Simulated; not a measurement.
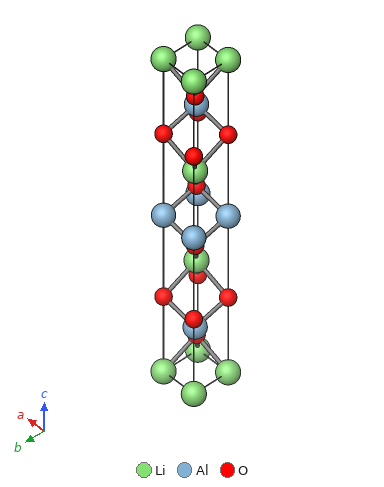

Structure drawing (ball-and-stick), viewed from a general direction. Atoms at the boundary of the conventional unit cell (the box) are drawn once for each face, edge or corner they touch.

What structure is drawn here?

- The material is LiAlO₂.
- It belongs to space group R-3m (No. 166) and has a rhombohedral (trigonal R) lattice.
- Among the common structure types it is α-NaFeO₂ type.
- In the cell are 3 Li, 3 Al, 6 O, which makes 3 formula units.
- Each Li atom is coordinated by six O in a distorted octahedral arrangement. Al is surrounded by six O in an octahedral arrangement. Around each O lie three Li and three Al in a distorted octahedral arrangement.
- With all bonds counted the structure is a three-dimensional framework. Leaving out the bonds to Li, what remains is AlO2 layers parallel to (001).

The model was built from a structure listed in the Materials Project. The cell was then strained or its atoms displaced on purpose. A calculation with the program used it as input.

Time and hardware: the LDA single point behind this (4 atoms in its input) took 2.2 s (wall time) on one thread (processor not recorded). The program was a development build.
